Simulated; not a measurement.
**Nudged elastic band of Ga6HN6 (charge +1) (part 1 of 2)**

The run: nudged elastic band of Ga6HN6 (defect cell, 13 atoms in the cell, total charge +1). Method and program: DFT PBE, scalar-relativistic, plane waves, PAW, no spin polarisation.

The structure derives from a Materials Project entry. It belongs to a series of runs on one base structure; here: climbing-image band for the jump of H by 1.25 A.

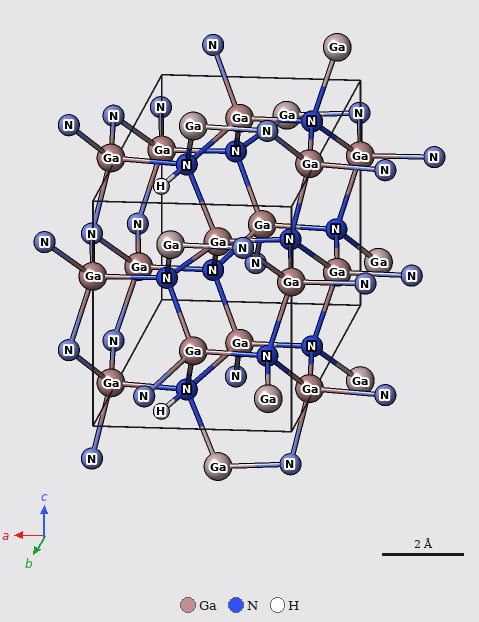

The structure as given in the input (ball-and-stick view of the cell of the calculation, seen at an oblique angle; neighbours outside the cell are drawn fainter).

### Input file
```yaml
crystal:
  lattice:
    - [0.0, 0.0, -5.2431684262]
    - [4.827556226, 2.7871908866, 0.0]
    - [1.0e-10, -5.5743817732, 0.0]
  atoms:
    - { symbol: Ga, position: [0.4879939408, 0.6613487345, 0.6425479345] }
    - { symbol: Ga, position: [0.4970421514, 0.321797692, 4.42933e-05] }
    - { symbol: Ga, position: [0.4879565403, 1.0188245186, 0.3575357844] }
    - { symbol: Ga, position: [0.0008688608, 0.3343537365, 0.3347913074] }
    - { symbol: Ga, position: [0.0008614097, -0.0004340114, 0.6652287313] }
    - { symbol: Ga, position: [0.0273587657, 0.6599573054, -1.24452e-05] }
    - { symbol: "N", position: [0.1210791583, 0.6661669195, 0.6649916109] }
    - { symbol: "N", position: [0.1288495201, 0.3304333326, 5.6847e-06] }
    - { symbol: "N", position: [0.1210622295, 1.0011704216, 0.3350128279] }
    - { symbol: "N", position: [0.625934455, 0.3337673447, 0.3291026447] }
    - { symbol: "N", position: [0.6259309612, 0.004727811, 0.6709717925] }
    - { symbol: "N", position: [0.633799862, 0.6939678612, -5.6847e-06] }
    - { symbol: H, position: [0.7005882533, -0.1297897805, 0.0001248791] }
total_charge: 1
basis:
  ecutwfc: 420
  xc_grid: 2
kpoints:
  mp_grid: { grid: [3, 3, 3], shift: [0.0, 0.0, 0.0] }
hamiltonian:
  xc: pbe
scf:
  occupations: { method: gaussian, width: 0.02 }
output:
  forces: true
neb:
  images: 5
  f_tol: 0.05
  max_iterations: 70
  order_check: false
  final_atoms:
    - { symbol: Ga, position: [0.4879565403, 0.6424642156, 0.6612887342] }
    - { symbol: Ga, position: [0.4879939408, 0.3574520655, 0.0188008] }
    - { symbol: Ga, position: [0.4970421514, 0.9999557067, 0.3217533987] }
    - { symbol: Ga, position: [0.0008614097, 0.3347712687, 0.3343372573] }
    - { symbol: Ga, position: [0.0273587657, 1.24452e-05, 0.6599697506] }
    - { symbol: Ga, position: [0.0008688608, 0.6652086926, -0.0004375709] }
    - { symbol: "N", position: [0.1210622295, 0.6649871721, 0.6661575937] }
    - { symbol: "N", position: [0.1210791583, 0.3350083891, 0.0011753086] }
    - { symbol: "N", position: [0.1288495201, 0.9999943153, 0.3304276478] }
    - { symbol: "N", position: [0.6259309612, 0.3290282075, 0.3337560185] }
    - { symbol: "N", position: [0.633799862, 5.6847e-06, 0.6939735459] }
    - { symbol: "N", position: [0.625934455, 0.6708973553, 0.0046647001] }
    - { symbol: H, position: [0.7005882533, -0.0001248791, -0.1299146596] }
```

Hardware: 4 threads of Arm Neoverse N1, 24 GiB of memory available, shared host.

Launch command:
```bash
dft run input.yaml --threads 4 --pin off --max-ram 8192MiB --backend cpu --events-out ev --progress --plain --runs-dir out
```

### What the program printed
```
Warning: neb: disabling space-group detection — the band's intermediate images generally break the endpoint symmetry, so no spatial operation reduces the k-mesh or symmetrises the density, except that a semilocal band can use its path's symmetry ahead of convergence; time reversal is kept, so that k and −k are solved as one point where they differ and the mesh holds both, and exact exchange and, on two spinor components, a DFT+U term hold to it where the run has them: on two components no moment then forms, and a state that bears one, which a typed moment (crystal.atoms[].spin; refused beside efield: under a hybrid functional) reaches, can lie lower, under hf by electronvolts; crystal.symmetry.detect: false (a key that needs symmetry detection or time reversal refuses this as the deck is read) with time_reversal: false beside it drops time reversal too
Engine: dft, aarch64-unknown-linux-gnu
Pseudopotentials: kind: paw
Pseudopotential: Ga, paw, valence charge 13, recommended cutoff 420 eV (normal), Ga.paw
Pseudopotential: N, paw, valence charge 5, recommended cutoff 420 eV (normal), N.paw
Pseudopotential: H, paw, valence charge 1, recommended cutoff 420 eV (normal), H.paw
Functional definition: PBE
  parameter kappa = 0.804
  parameter beta = 0.06672455060314922
  exchange = pbe_x(kappa = kappa, mu = beta*pi^2/3)
  correlation = pbe_c(beta = beta)
parallel-image band execution: 4 concurrent image workers
NEB image 0
Crystal: 13 atoms, lattice volume = 141.097 Å³
Basis set: ecut = 420 eV, 2777 PW (Γ), exchange–correlation on 72×80×80 points (8 copies of the dense FFT grid, shifted against one another)
Bands: 67, of which v1, the nominal top of the filled ones, is band 54 counted from 1 (53 counted from 0)
Symmetry: 1 space group operations
k-points: 14 of 27 (time reversal used)
Non-local potential: Ga, projectors of the file, l = 0: 2, l = 1: 2, l = 2: 3, l = 3: 1
Non-local potential: N, projectors of the file, l = 0: 2, l = 1: 2, l = 2: 1
Non-local potential: H, projectors of the file, l = 0: 2, l = 1: 1
PAW form: soft (Blöchl's): semilocal exchange-correlation on the pseudo side does not see the compensation charge
PAW one-centre angular grid: Ga, 590 points (default); XC on 64 Gauss nodes
PAW one-centre angular grid: N, 110 points (default); XC on 64 Gauss nodes
PAW one-centre angular grid: H, 110 points (default); XC on 64 Gauss nodes
Initial density: superposition of atomic densities (neutral atoms scaled as one to the charged cell's electrons: chi_scale 0, normalization atom), corrected by the library's trained network
Initial wavefunctions: pseudopotential atomic-orbital guess
Functional: x = pbe(κ = 0.804, μ = 0.2195149727645171), c = pbe(β = 0.06672455060314922)
SCF iter   1: F=—  HF=-25033.472472 eV  |F-HF|=—  |Δ(HF+E_count)|=         —  Δρ=4.14e-2  dr2=1.34e0  ethr=1.77e-3  ⟨swp⟩=6.0  Hψ=3344  notcnv=0  defer=19
preconditioner: auto → Resta (q_TF=auto, 2.609 Å⁻¹)  ε∞=4.5  [insulator: Δε(μ)=1.780 eV  Ē_g=17.326 eV  σ=0.020 eV  W_gap=1.00  n_scr=46 (ndim 8)  ℏωp=32.5 eV  f_vac=0.006  D(μ)=0.00/eV (n_scr^D=0)  ε∞_Penn≈4.5]
SCF iter   2: F=—  HF=-25032.949323 eV  |F-HF|=—  |Δ(HF+E_count)|=   5.23e-1  Δρ=1.37e-2  dr2=2.07e-1  ethr=1.24e-3  ⟨swp⟩=2.0  Hψ=1858  notcnv=0  defer=88
SCF iter   3: F=—  HF=-25032.838612 eV  |F-HF|=—  |Δ(HF+E_count)|=   1.11e-1  Δρ=5.87e-3  dr2=5.07e-2  ethr=1.92e-4  ⟨swp⟩=2.0  Hψ=1648  notcnv=0  defer=88
SCF iter   4: F=—  HF=-25032.827599 eV  |F-HF|=—  |Δ(HF+E_count)|=   1.10e-2  Δρ=2.10e-3  dr2=4.40e-3  ethr=4.70e-5  ⟨swp⟩=2.0  Hψ=1657  notcnv=0  defer=88
SCF iter   5: F=—  HF=-25032.831262 eV  |F-HF|=—  |Δ(HF+E_count)|=   3.66e-3  Δρ=2.93e-4  dr2=1.54e-4  ethr=4.07e-6  ⟨swp⟩=2.0  Hψ=1700  notcnv=0  defer=88
SCF iter   6: F=—  HF=-25032.831339 eV  |F-HF|=—  |Δ(HF+E_count)|=   7.70e-5  Δρ=1.15e-4  dr2=2.14e-5  ethr=1.43e-7  ⟨swp⟩=2.0  Hψ=1600  notcnv=0  defer=88
SCF iter   7: F=—  HF=-25032.831350 eV  |F-HF|=—  |Δ(HF+E_count)|=   1.17e-5  Δρ=7.25e-5  dr2=4.77e-6  ethr=1.98e-8  ⟨swp⟩=2.0  Hψ=1685  notcnv=0  defer=88
SCF iter   8: F=—  HF=-25032.831346 eV  |F-HF|=—  |Δ(HF+E_count)|=   4.06e-6  Δρ=1.54e-5  dr2=3.58e-7  ethr=4.42e-9  ⟨swp⟩=2.0  Hψ=1599  notcnv=0  defer=88
SCF iter   9: F=-25032.831347 eV  HF=-25032.831347 eV  |F-HF|=1.49e-8  |Δ(HF+E_count)|=   2.53e-7  Δρ=4.22e-6  dr2=3.07e-8  ethr=9.26e-11  ⟨swp⟩=4.7  Hψ=3276  notcnv=0
SCF 1 converged in 9 iterations: F = -25032.831347 eV  dr2 = 3.07e-8
  greatest PAW one-centre occupation: 0.995 electrons in one spin orbital (limit 2), on the Ga atom at site 1 (counted from 0), in its partial waves of l = 2
NSCF: frozen V_eff on 14 k-points
NEB image 6
SCF iter   1: F=—  HF=-25033.472480 eV  |F-HF|=—  |Δ(HF+E_count)|=         —  Δρ=4.14e-2  dr2=1.34e0  ethr=1.77e-3  ⟨swp⟩=6.0  Hψ=3363  notcnv=0  defer=12
SCF iter   2: F=—  HF=-25032.949328 eV  |F-HF|=—  |Δ(HF+E_count)|=   5.23e-1  Δρ=1.37e-2  dr2=2.07e-1  ethr=1.24e-3  ⟨swp⟩=2.0  Hψ=1858  notcnv=0  defer=88
SCF iter   3: F=—  HF=-25032.838620 eV  |F-HF|=—  |Δ(HF+E_count)|=   1.11e-1  Δρ=5.87e-3  dr2=5.07e-2  ethr=1.92e-4  ⟨swp⟩=2.0  Hψ=1648  notcnv=0  defer=88
SCF iter   4: F=—  HF=-25032.827606 eV  |F-HF|=—  |Δ(HF+E_count)|=   1.10e-2  Δρ=2.10e-3  dr2=4.40e-3  ethr=4.70e-5  ⟨swp⟩=2.0  Hψ=1661  notcnv=0  defer=88
SCF iter   5: F=—  HF=-25032.831269 eV  |F-HF|=—  |Δ(HF+E_count)|=   3.66e-3  Δρ=2.94e-4  dr2=1.55e-4  ethr=4.07e-6  ⟨swp⟩=2.0  Hψ=1700  notcnv=0  defer=88
SCF iter   6: F=—  HF=-25032.831346 eV  |F-HF|=—  |Δ(HF+E_count)|=   7.64e-5  Δρ=1.14e-4  dr2=2.14e-5  ethr=1.44e-7  ⟨swp⟩=2.0  Hψ=1600  notcnv=0  defer=88
SCF iter   7: F=—  HF=-25032.831351 eV  |F-HF|=—  |Δ(HF+E_count)|=   4.97e-6  Δρ=7.32e-5  dr2=4.83e-6  ethr=1.99e-8  ⟨swp⟩=2.0  Hψ=1685  notcnv=0  defer=88
SCF iter   8: F=—  HF=-25032.831346 eV  |F-HF|=—  |Δ(HF+E_count)|=   4.28e-6  Δρ=1.56e-5  dr2=3.69e-7  ethr=4.47e-9  ⟨swp⟩=2.0  Hψ=1601  notcnv=0  defer=88
SCF iter   9: F=-25032.831347 eV  HF=-25032.831347 eV  |F-HF|=1.58e-8  |Δ(HF+E_count)|=   2.51e-7  Δρ=4.38e-6  dr2=3.31e-8  ethr=9.26e-11  ⟨swp⟩=4.7  Hψ=3261  notcnv=0
SCF 2 converged in 9 iterations: F = -25032.831347 eV  dr2 = 3.31e-8
[... from here on the iterations of each SCF are left out, up to the last one ...]
NSCF: frozen V_eff on 14 k-points
NEB end point (image 0): max|allowed force component| = 9.433e-3 eV/Å (the criterion of neb.relax_end_points is 1.000e-2)
NEB end point (image 6): max|allowed force component| = 9.434e-3 eV/Å (the criterion of neb.relax_end_points is 1.000e-2)
NEB image 1
preconditioner: auto → Resta (q_TF=auto, 2.609 Å⁻¹)  ε∞=4.6  [insulator: Δε(μ)=1.655 eV  Ē_g=17.236 eV  σ=0.020 eV  W_gap=1.00  n_scr=46 (ndim 8)  ℏωp=32.5 eV  f_vac=0.006  D(μ)=0.00/eV (n_scr^D=0)  ε∞_Penn≈4.6]
SCF 3 converged in 9 iterations: F = -25032.385241 eV  dr2 = 3.28e-8
NEB image 2
preconditioner: auto → Resta (q_TF=auto, 2.609 Å⁻¹)  ε∞=4.6  [insulator: Δε(μ)=1.514 eV  Ē_g=17.157 eV  σ=0.020 eV  W_gap=1.00  n_scr=46 (ndim 8)  ℏωp=32.5 eV  f_vac=0.006  D(μ)=0.00/eV (n_scr^D=0)  ε∞_Penn≈4.6]
SCF 4 converged in 9 iterations: F = -25031.713090 eV  dr2 = 3.68e-8
NEB image 3
preconditioner: auto → Resta (q_TF=auto, 2.609 Å⁻¹)  ε∞=4.6  [insulator: Δε(μ)=1.473 eV  Ē_g=17.135 eV  σ=0.020 eV  W_gap=1.00  n_scr=46 (ndim 8)  ℏωp=32.5 eV  f_vac=0.007  D(μ)=0.00/eV (n_scr^D=0)  ε∞_Penn≈4.6]
SCF 5 converged in 9 iterations: F = -25031.423898 eV  dr2 = 7.58e-8
NEB image 4
SCF 6 converged in 9 iterations: F = -25031.712348 eV  dr2 = 3.67e-8
NEB image 5
preconditioner: auto → Resta (q_TF=auto, 2.609 Å⁻¹)  ε∞=4.6  [insulator: Δε(μ)=1.655 eV  Ē_g=17.235 eV  σ=0.020 eV  W_gap=1.00  n_scr=46 (ndim 8)  ℏωp=32.5 eV  f_vac=0.006  D(μ)=0.00/eV (n_scr^D=0)  ε∞_Penn≈4.6]
SCF 7 converged in 9 iterations: F = -25032.384590 eV  dr2 = 3.31e-8
NEB iter   1: max|band force component| = 2.511e0 eV/Å  barrier→ = 1.4074 eV  barrier← = 1.4074 eV  Δτ_max = 0.2000 Å  (63 SCF iters)
NEB image 1
Initial density: handed on by an earlier stage of this run
Initial wavefunctions: those handed on with the density
preconditioner: auto → Resta (q_TF=auto, 2.609 Å⁻¹)  ε∞=4.9  [insulator: Δε(μ)=1.557 eV  Ē_g=16.444 eV  σ=0.020 eV  W_gap=1.00  n_scr=46 (ndim 8)  ℏωp=32.5 eV  f_vac=0.013  D(μ)=0.00/eV (n_scr^D=0)  ε∞_Penn≈4.9]
SCF 8 converged in 8 iterations: F = -25032.649589 eV  dr2 = 3.36e-8
NEB image 2
preconditioner: auto → Resta (q_TF=auto, 2.609 Å⁻¹)  ε∞=4.9  [insulator: Δε(μ)=1.434 eV  Ē_g=16.370 eV  σ=0.020 eV  W_gap=1.00  n_scr=46 (ndim 8)  ℏωp=32.5 eV  f_vac=0.013  D(μ)=0.00/eV (n_scr^D=0)  ε∞_Penn≈4.9]
SCF 9 converged in 8 iterations: F = -25032.120289 eV  dr2 = 6.89e-8
NEB image 3
preconditioner: auto → Resta (q_TF=auto, 2.609 Å⁻¹)  ε∞=5.0  [insulator: Δε(μ)=1.357 eV  Ē_g=16.325 eV  σ=0.020 eV  W_gap=1.00  n_scr=46 (ndim 8)  ℏωp=32.5 eV  f_vac=0.013  D(μ)=0.00/eV (n_scr^D=0)  ε∞_Penn≈5.0]
SCF 10 converged in 8 iterations: F = -25031.757497 eV  dr2 = 7.37e-8
NEB image 4
preconditioner: auto → Resta (q_TF=auto, 2.609 Å⁻¹)  ε∞=4.9  [insulator: Δε(μ)=1.433 eV  Ē_g=16.369 eV  σ=0.020 eV  W_gap=1.00  n_scr=46 (ndim 8)  ℏωp=32.5 eV  f_vac=0.013  D(μ)=0.00/eV (n_scr^D=0)  ε∞_Penn≈4.9]
SCF 11 converged in 8 iterations: F = -25032.118953 eV  dr2 = 6.90e-8
NEB image 5
SCF 12 converged in 8 iterations: F = -25032.649025 eV  dr2 = 3.36e-8
NEB iter   2: max|band force component| = 1.844e0 eV/Å  barrier→ = 1.0738 eV  barrier← = 1.0738 eV  Δτ_max = 0.2000 Å  (40 SCF iters)
[... from here on the SCF iterations and repeated set-up lines of each step are left out, up to the last step ...]
NEB image 1
SCF 13 converged in 9 iterations: F = -25032.452703 eV  dr2 = 2.61e-8
NEB image 2
SCF 14 converged in 9 iterations: F = -25032.234627 eV  dr2 = 5.48e-8
NEB image 3
SCF 15 converged in 8 iterations: F = -25031.764725 eV  dr2 = 7.84e-8
NEB image 4
SCF 16 converged in 9 iterations: F = -25032.233891 eV  dr2 = 5.15e-8
NEB image 5
SCF 17 converged in 9 iterations: F = -25032.451281 eV  dr2 = 2.62e-8
NEB iter   3: max|band force component| = 6.166e0 eV/Å  barrier→ = 1.0666 eV  barrier← = 1.0666 eV  Δτ_max = 0.0987 Å  (44 SCF iters)
NEB image 1
SCF 18 converged in 8 iterations: F = -25032.768344 eV  dr2 = 6.95e-8
NEB image 2
SCF 19 converged in 8 iterations: F = -25032.373926 eV  dr2 = 6.31e-8
NEB image 3
SCF 20 converged in 8 iterations: F = -25031.861054 eV  dr2 = 2.14e-8
NEB image 4
SCF 21 converged in 8 iterations: F = -25032.372445 eV  dr2 = 6.30e-8
NEB image 5
SCF 22 converged in 8 iterations: F = -25032.767921 eV  dr2 = 6.98e-8
NEB iter   4: max|band force component| = 9.683e-1 eV/Å  barrier→ = 0.9703 eV  barrier← = 0.9703 eV  Δτ_max = 0.0269 Å  (40 SCF iters)
NEB image 1
SCF 23 converged in 7 iterations: F = -25032.773961 eV  dr2 = 3.62e-8
NEB image 2
SCF 24 converged in 6 iterations: F = -25032.369211 eV  dr2 = 9.32e-8
NEB image 3
SCF 25 converged in 6 iterations: F = -25031.864537 eV  dr2 = 3.68e-8
NEB image 4
SCF 26 converged in 6 iterations: F = -25032.367142 eV  dr2 = 9.29e-8
NEB image 5
SCF 27 converged in 7 iterations: F = -25032.773418 eV  dr2 = 3.65e-8
NEB iter   5: max|band force component| = 3.406e-1 eV/Å  barrier→ = 0.9668 eV  barrier← = 0.9668 eV  CI = image 3  Δτ_max = 0.0117 Å  (32 SCF iters)
NEB image 1
SCF 28 converged in 6 iterations: F = -25032.776662 eV  dr2 = 5.62e-8
NEB image 2
SCF 29 converged in 6 iterations: F = -25032.377754 eV  dr2 = 9.28e-8
NEB image 3
SCF 30 converged in 6 iterations: F = -25031.865334 eV  dr2 = 6.18e-8
NEB image 4
SCF 31 converged in 6 iterations: F = -25032.376658 eV  dr2 = 9.27e-8
NEB image 5
SCF 32 converged in 6 iterations: F = -25032.776230 eV  dr2 = 5.64e-8
NEB iter   6: max|band force component| = 6.230e-2 eV/Å  barrier→ = 0.9660 eV  barrier← = 0.9660 eV  CI = image 3  Δτ_max = 0.0070 Å  (30 SCF iters)
NEB image 1
preconditioner: auto → Resta (q_TF=auto, 2.609 Å⁻¹)  ε∞=4.9  [insulator: Δε(μ)=1.607 eV  Ē_g=16.495 eV  σ=0.020 eV  W_gap=1.00  n_scr=46 (ndim 8)  ℏωp=32.5 eV  f_vac=0.013  D(μ)=0.00/eV (n_scr^D=0)  ε∞_Penn≈4.9]
SCF 33 converged in 5 iterations: F = -25032.776924 eV  dr2 = 9.06e-8
NEB image 2
preconditioner: auto → Resta (q_TF=auto, 2.609 Å⁻¹)  ε∞=4.9  [insulator: Δε(μ)=1.482 eV  Ē_g=16.447 eV  σ=0.020 eV  W_gap=1.00  n_scr=46 (ndim 8)  ℏωp=32.5 eV  f_vac=0.013  D(μ)=0.00/eV (n_scr^D=0)  ε∞_Penn≈4.9]
SCF 34 converged in 6 iterations: F = -25032.377900 eV  dr2 = 1.79e-8
NEB image 3
preconditioner: auto → Resta (q_TF=auto, 2.609 Å⁻¹)  ε∞=4.9  [insulator: Δε(μ)=1.383 eV  Ē_g=16.378 eV  σ=0.020 eV  W_gap=1.00  n_scr=46 (ndim 8)  ℏωp=32.5 eV  f_vac=0.013  D(μ)=0.00/eV (n_scr^D=0)  ε∞_Penn≈4.9]
SCF 35 converged in 6 iterations: F = -25031.865389 eV  dr2 = 1.23e-8
NEB image 4
SCF 36 converged in 6 iterations: F = -25032.376888 eV  dr2 = 1.82e-8
NEB image 5
iter 1 solved again at ethr=3.84e-7 eV; its pass at ethr=3.10e-3 eV (dr2=4.15e-4 eV) is discarded
SCF iter   1: F=—  HF=-25032.776578 eV  |F-HF|=—  |Δ(HF+E_count)|=         —  Δρ=8.09e-4  dr2=4.23e-4  ethr=3.84e-7  ⟨swp⟩=2.3  Hψ=2834  notcnv=0
preconditioner: auto → Resta (q_TF=auto, 2.609 Å⁻¹)  ε∞=4.9  [insulator: Δε(μ)=1.606 eV  Ē_g=16.495 eV  σ=0.020 eV  W_gap=1.00  n_scr=46 (ndim 8)  ℏωp=32.5 eV  f_vac=0.013  D(μ)=0.00/eV (n_scr^D=0)  ε∞_Penn≈4.9]
SCF iter   2: F=—  HF=-25032.776477 eV  |F-HF|=—  |Δ(HF+E_count)|=   1.00e-4  Δρ=3.82e-4  dr2=8.27e-5  ethr=3.84e-7  ⟨swp⟩=2.4  Hψ=1581  notcnv=0
SCF iter   3: F=—  HF=-25032.776490 eV  |F-HF|=—  |Δ(HF+E_count)|=   1.24e-5  Δρ=1.02e-4  dr2=1.04e-5  ethr=7.65e-8  ⟨swp⟩=2.0  Hψ=1608  notcnv=0
SCF iter   4: F=—  HF=-25032.776490 eV  |F-HF|=—  |Δ(HF+E_count)|=  6.62e-10  Δρ=2.41e-5  dr2=8.48e-7  ethr=9.59e-9  ⟨swp⟩=2.0  Hψ=1694  notcnv=0
SCF iter   5: F=—  HF=-25032.776490 eV  |F-HF|=—  |Δ(HF+E_count)|=   3.59e-7  Δρ=8.11e-6  dr2=9.05e-8  ethr=9.26e-11  ⟨swp⟩=3.1  Hψ=3799  notcnv=0
SCF iter   6: F=-25032.776490 eV  HF=-25032.776490 eV  |F-HF|=3.04e-9  |Δ(HF+E_count)|=   4.39e-8  Δρ=3.04e-6  dr2=1.29e-8  ethr=8.38e-11  ⟨swp⟩=4.0  Hψ=3249  notcnv=0
SCF 37 converged in 6 iterations: F = -25032.776490 eV  dr2 = 1.29e-8
NEB image 1
NSCF: frozen V_eff on 14 k-points
NEB image 2
NSCF: frozen V_eff on 14 k-points
NEB image 4
NSCF: frozen V_eff on 14 k-points
NEB image 5
NSCF: frozen V_eff on 14 k-points
NEB image 3
NSCF: frozen V_eff on 14 k-points
the band table was solved once a step of the walk had ended and its energy, with any forces and stress, was formed, with the checks that follow a solve (3580 applications of the Hamiltonian). They found nothing against the state; the energy, forces and stress were not computed again (output.eigenvalues in the input reference)
NEB iter   7: max|band force component| = 3.079e-2 eV/Å  barrier→ = 0.9660 eV  barrier← = 0.9660 eV  CI = image 3  Δτ_max = 0.0000 Å  (29 SCF iters)
```

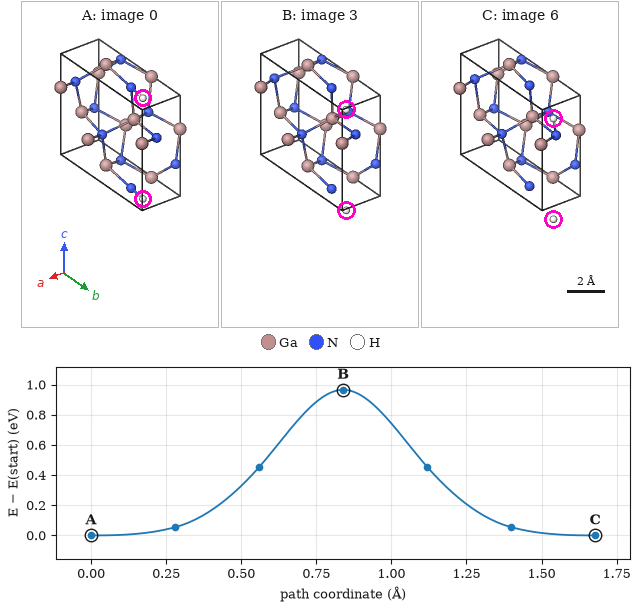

Images of the last band (counted from 0; ball-and-stick, simulation cell, seen slightly off an axis), with the moving atom and its periodic copies ringed, above the energy along the path; the line is a cubic interpolation that uses the forces. The highest image is number 3, 0.966 eV above the start and 0.966 eV above the end (the climbing image); start and end have the same energy. The path is 1.68 Å long, and H13 moves most (1.25 Å). The band converged in 7 iterations.
